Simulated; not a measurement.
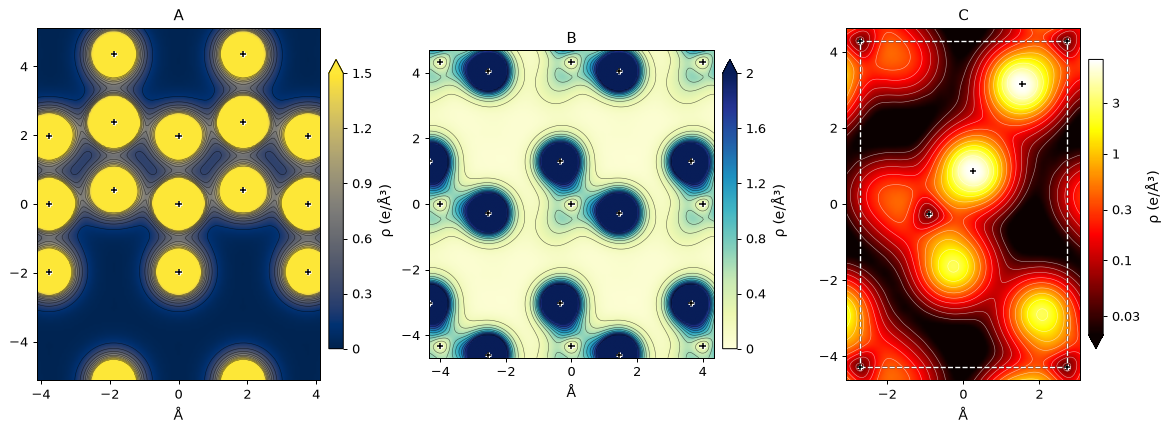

The valence pseudo-density of 3 systems, each on a plane through atoms (crosses mark nuclei in the plane).

The calculation used an electronic-structure code, DFT PBEsol, scalar-relativistic, plane waves, PAW.

System 1: TiO₂, the (100) plane of the conventional cell. Space group I4₁/amd; computed without spin polarisation.

System 2: SiO₂, the (110) plane of the conventional cell. Space group P3₁21.

```cif
data_structure
_symmetry_space_group_name_H-M 'P 1'
_symmetry_Int_Tables_number 1
_cell_length_a 4.9476
_cell_length_b 4.9476
_cell_length_c 5.4408
_cell_angle_alpha 90.000
_cell_angle_beta 90.000
_cell_angle_gamma 120.000
_cell_volume 115.34
loop_
_atom_site_label
_atom_site_type_symbol
_atom_site_fract_x
_atom_site_fract_y
_atom_site_fract_z
_atom_site_occupancy
Si1 Si 0.52969 0.00000 0.33333 1
Si2 Si 0.00000 0.52969 0.66667 1
Si3 Si 0.47031 0.47031 0.00000 1
O1 O 0.14549 0.41251 0.88120 1
O2 O 0.58749 0.73298 0.21453 1
O3 O 0.26702 0.85451 0.54786 1
O4 O 0.41251 0.14549 0.11880 1
O5 O 0.73298 0.58749 0.78547 1
O6 O 0.85451 0.26702 0.45214 1
```

System 3: B₂O₃, the (110) plane of the conventional cell. Space group Cmc2₁; a cell that goes back to a database of computed crystals (as listed there, or changed since), not necessarily the ambient phase; computed pressure about 26 GPa in this cell.

```yaml
crystal:
  lattice:
    - [7.49821, 0.00000, 0.00000]
    - [0.00000, -4.34861, 0.00000]
    - [0.00000, 0.00000, -3.99882]
  atoms:
    - { symbol: B, position: [0.16170, 0.16945, 0.56776] }
    - { symbol: B, position: [0.66170, 0.66945, 0.56776] }
    - { symbol: B, position: [0.33830, 0.33055, 0.06776] }
    - { symbol: B, position: [0.83830, 0.83055, 0.06776] }
    - { symbol: B, position: [0.16170, 0.83055, 0.06776] }
    - { symbol: B, position: [0.66170, 0.33055, 0.06776] }
    - { symbol: B, position: [0.33830, 0.66945, 0.56776] }
    - { symbol: B, position: [0.83830, 0.16945, 0.56776] }
    - { symbol: O, position: [0.00000, 0.28749, 0.47819] }
    - { symbol: O, position: [0.50000, 0.78749, 0.47819] }
    - { symbol: O, position: [0.00000, 0.71251, 0.97819] }
    - { symbol: O, position: [0.50000, 0.21251, 0.97819] }
    - { symbol: O, position: [0.30695, 0.35952, 0.42945] }
    - { symbol: O, position: [0.80695, 0.85952, 0.42945] }
    - { symbol: O, position: [0.19305, 0.14048, 0.92945] }
    - { symbol: O, position: [0.69305, 0.64048, 0.92945] }
    - { symbol: O, position: [0.30695, 0.64048, 0.92945] }
    - { symbol: O, position: [0.80695, 0.14048, 0.92945] }
    - { symbol: O, position: [0.19305, 0.85952, 0.42945] }
    - { symbol: O, position: [0.69305, 0.35952, 0.42945] }
```

Match each panel to its system.

Panel A is system 1, TiO₂: the plane holds Ti and O. Ti–O (1.93 Å): the density is about 0.76 e/Å³ at the midpoint. Panel B is system 3, B₂O₃: the plane holds B and O. B–O (1.36 Å): ρ is about 2.1 e/Å³ halfway. Panel C is system 2, SiO₂: the plane holds Si and O. Si–O (1.62 Å): ρ at the midpoint is about 1.2 e/Å³.

Time and hardware: 3 timed runs behind this (PBEsol cell relaxation; inputs of 6 to 10 atoms) needed 17 to 23 s of wall time each, on 4 to 8 threads of Arm Neoverse V1 or Arm Neoverse V2. Launch command of the longest: `dft run input.yaml --threads 4 --pin off --max-ram 10240MiB --backend cpu --events-out ev --progress --plain --runs-dir out`. The hosts were shared, and the program was a development build.
